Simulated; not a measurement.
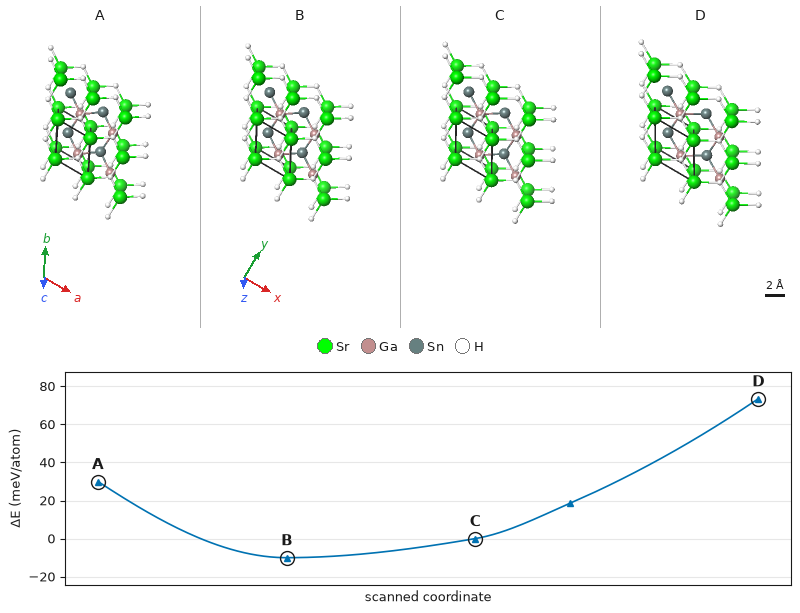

A scan of a crystal of SrGaSnH (P3m1) along one coordinate. x, y and z are the Cartesian axes of the input. A ball-and-stick model of the cell of the calculation, repeated 2 × 2 × 1 with one cell outlined, seen along the c axis, with a slight tilt.

These are results of DFT LDA, scalar-relativistic, plane waves, PAW, not measurements. Settings: plane-wave cutoff 420 eV; k-point mesh 12 × 12 × 8; occupations gaussian; smearing width 0.03 eV; no spin polarisation. Energies (free energies at the smearing named) are counted from the cell as listed in its source, which wasn't relaxed.

Q: What is being scanned?

A: The cell is strained along x alone, with the atoms kept at their fractional coordinates. In the frames the strain is −0.10 (A), −0.05 (B), 0.00 (C), 0.075 (D). The lowest computed point lies at the strain −0.05 (−10.0 meV/atom). The unrelaxed reference is under a pressure of −3.9 GPa, which tilts the curve. The distortion takes the space group from P3m1 to Cm. At the strain −0.10 the cell of the drawing goes a 4.483 → 4.035 Å, b 4.483 → 4.375 Å, γ 120.0° → 117.5°. The band gap on the mesh, 0.25 eV in the reference, closes at −0.10, 0.075.

Run times: 5 of the runs behind this (LDA single point; inputs of 4 atoms) needed 43 s to 1.9 min of wall time each (median 98 s), on one thread of Arm Neoverse V1. Launch command: `dft run input.yaml --threads 1 --pin off --max-ram 2560MiB --backend cpu --events-out ev --progress --plain --runs-dir out`. The hosts were shared with other jobs. The program was a development build.
